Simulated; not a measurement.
## A series of single points on NaIn

System: NaIn (Fd-3m, 4 atoms in the cell).
Method: Kohn-Sham DFT of a periodic cell, PBE, built-in PAW, no spin polarisation.

The 5 runs differ only in the geometry, by an even scaling of the cell at fixed fractional positions. The structure derives from an entry of the Crystallography Open Database.

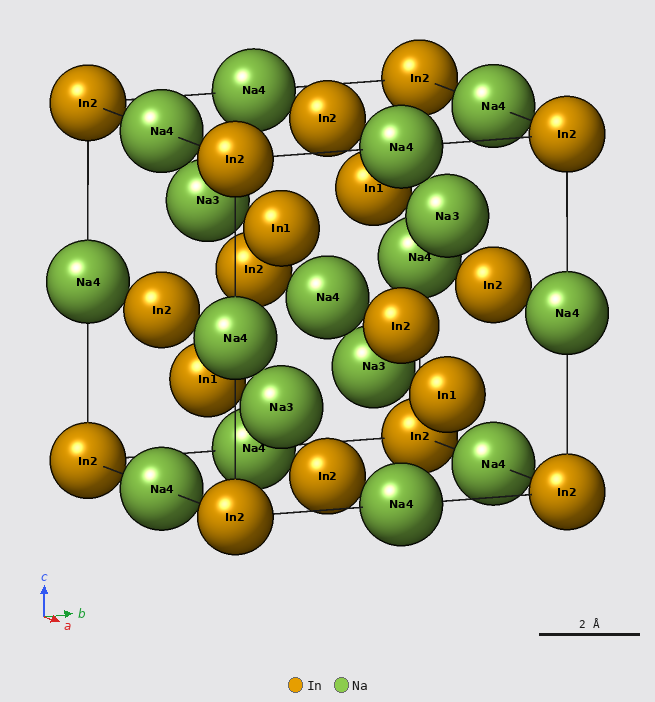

Figure 1. The structure of run 3 (spheres-only view of the cell 4 times as large as that of the calculation, set on its symmetry axes, seen slightly off an axis; atoms are numbered from 1 in the order of the input).

## Input of run 3
```yaml
crystal:
  lattice:
    - [0.0, 3.656, 3.656]
    - [3.656, 0.0, 3.656]
    - [3.656, 3.656, 0.0]
  atoms:
    - { symbol: In, position: [0.25, 0.25, 0.25] }
    - { symbol: In, position: [0.0, 0.0, 0.0] }
    - { symbol: Na, position: [0.75, 0.75, 0.75] }
    - { symbol: Na, position: [0.5, 0.5, 0.5] }
hamiltonian:
  xc: pbe
  pseudopotentials: { kind: paw }
kpoints:
  mp_grid: { grid: [6, 6, 6] }
scf:
  occupations: { method: fermi_dirac, width: 0.05 }
output:
  forces: true
  stress: true
  eigenvalues: true
```

Command:
```bash
dft run input.yaml --threads 2 --pin off --max-ram 5120MiB --backend cpu --events-out ev --progress --plain --runs-dir out
```

Run 4 differs from it as follows:
```diff
-    - [0.0, 3.656, 3.656]
-    - [3.656, 0.0, 3.656]
-    - [3.656, 3.656, 0.0]
+    - [0.0, 3.7041107804, 3.7041107804]
+    - [3.7041107804, 0.0, 3.7041107804]
+    - [3.7041107804, 3.7041107804, 0.0]
```

## Results, with one run withheld

```csv
run,volume per atom (Å³),"free energy per atom, from the lowest run given (meV)",pressure (GPa)
1,23.456,24.60,3.23
2,23.945,15.88,2.50
3,24.434,9.27,1.85
4,25.411,?,?
5,25.900,0.00,0.26
```

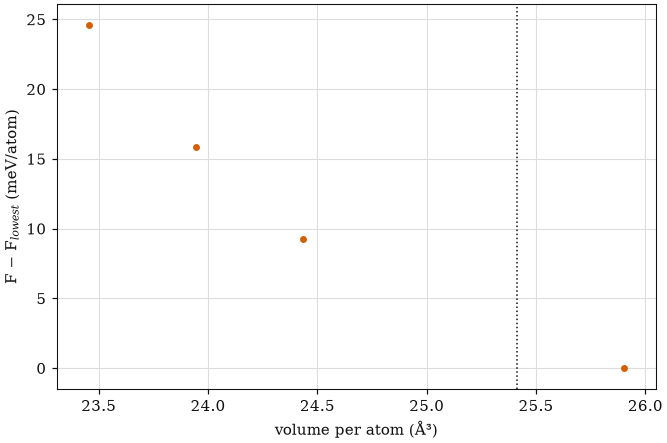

Figure 2. Free energy per atom of the runs given; the dotted line marks run 4.

Estimate the energy of run 4 from the others.

A quadratic polynomial in V^(−2/3) (the Birch–Murnaghan form), fitted to the 4 runs given, misses them by at most 0.01 meV per atom. With x = V^(−2/3) − 0.11885 Å⁻², it reads F = 9.5856 + 3632.4 x + 3.3707e+05 x² (meV per atom). At run 4 it gives 1.48 meV per atom, and the run itself gives 1.51. The slope of the fit gives a pressure −dF/dV of 0.73 GPa there, and the run prints 0.73 GPa. The fit has no minimum inside this range.

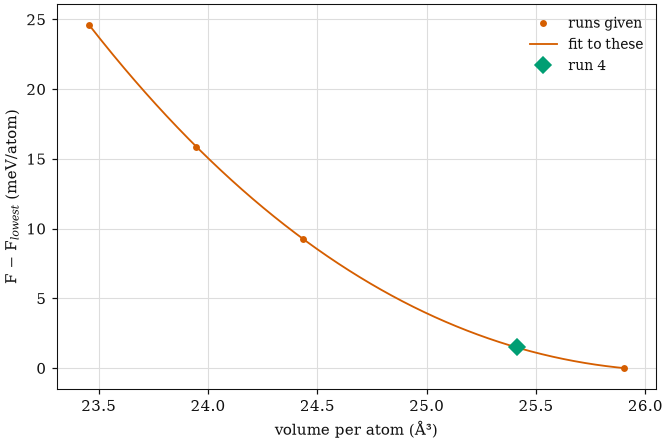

Figure 3. The fit and the withheld run.

## Output, shortened to warnings, some set-up lines, iterations and results (run 4)
```
Basis set: ecut = 420 eV, 1989 PW (Γ), exchange–correlation on 72×72×72 points (8 copies of the dense FFT grid, shifted against one another)
Symmetry: 48 space group operations
k-points: 16 of 216
Initial density: superposition of atomic densities (neutral atoms: chi_scale 0, normalization atom), corrected by the library's trained network
[...]
SCF iter   1: F=—  HF=-14169.116603 eV  |F-HF|=—  |Δ(HF+E_count)|=         —  Δρ=1.21e-3  dr2=2.21e-3  ethr=1.77e-3  ⟨swp⟩=6.0  Hψ=1821  notcnv=0
SCF iter   2: F=—  HF=-14169.113846 eV  |F-HF|=—  |Δ(HF+E_count)|=   2.76e-3  Δρ=8.97e-4  dr2=5.76e-4  ethr=5.01e-6  ⟨swp⟩=2.1  Hψ=906  notcnv=0
SCF iter   3: F=—  HF=-14169.113876 eV  |F-HF|=—  |Δ(HF+E_count)|=   2.96e-5  Δρ=2.10e-4  dr2=5.81e-5  ethr=1.31e-6  ⟨swp⟩=2.1  Hψ=655  notcnv=0
SCF iter   4: F=—  HF=-14169.113878 eV  |F-HF|=—  |Δ(HF+E_count)|=   2.83e-6  Δρ=5.48e-5  dr2=1.82e-6  ethr=1.32e-7  ⟨swp⟩=2.0  Hψ=654  notcnv=0
SCF iter   5: F=-14169.113879 eV  HF=-14169.113879 eV  |F-HF|=3.08e-8  |Δ(HF+E_count)|=   8.17e-7  Δρ=9.45e-6  dr2=5.11e-8  ethr=4.13e-9  ⟨swp⟩=2.0  Hψ=785  notcnv=0
SCF iter   6: F=-14169.113879 eV  HF=-14169.113879 eV  |F-HF|=2.72e-9  |Δ(HF+E_count)|=   4.90e-9  Δρ=2.70e-6  dr2=3.60e-9  ethr=1.16e-10  ⟨swp⟩=2.9  Hψ=1416  notcnv=0
SCF 1 converged in 6 iterations: F = -14169.113879 eV  dr2 = 3.60e-9
SCF converged after 6 iterations
Free energy (F): -14169.113879 eV
Harris-Foulkes:  -14169.113879 eV  (|F-HF|=2.72e-9)
Internal energy: -14169.102502 eV  (E = F + TS)
E sigma→0 (E₀):  -14169.108191 eV
Entropy (-TS):   -0.011377 eV (-2.844 meV/atom)
Fermi energy:    7.153619 eV
--- Per-component energies (eV) ---
  E_band       = -514.651958
  E_kinetic    = 725.767216
  E_local      = -4852.071564  (includes V_loc(G=0)·N_el)
  E_nonlocal   = 961.979775
  E_hartree    = 1814.901452
  E_xc         = -509.621408
  E_vxc        = -299.960590  (∫ρ·V_xc dr)
  E_paw        = -8832.029442  (= ΣΔE_a)
  E_vpaw       = -680.172041  (= ΣTr[D̂ρ^β])
  E_aug_tail   = 0.000002  (compensation charges beyond the density's cutoff)
  E_ewald      = -3478.028533
  E_smearing   = -0.011377  (= −TS)
  E_closure    = 0.000000  (closes the sum)
  Σ components = -14169.113879   (vs F -14169.113879, Δ=0.00e0)
--- Forces (eV/Å), atoms counted from 1 ---
  atom   1  In    -0.00000000     0.00000000     0.00000000
  atom   2  In    -0.00000000    -0.00000000    -0.00000000
  atom   3  Na     0.00000000    -0.00000000     0.00000000
  atom   4  Na    -0.00000000     0.00000000    -0.00000000
  max |Σ_I F_I| component: 2.31e-17 eV/Å
--- Stress (GPa, compression-positive) ---
        0.734914      -0.000000      -0.000000
       -0.000000       0.734914      -0.000000
       -0.000000      -0.000000       0.734914
  P = ⅓ Tr σ = 0.7349 GPa (7.349 kbar)
```

Timing: 5 timed runs behind this (PBE single point; inputs of 4 atoms) needed 0.85 to 0.94 s of wall time each (median 0.91 s), on 2 threads of Intel Xeon Platinum 8581C (Emerald Rapids). The hosts were shared, so the times are rough. The program was a development build.
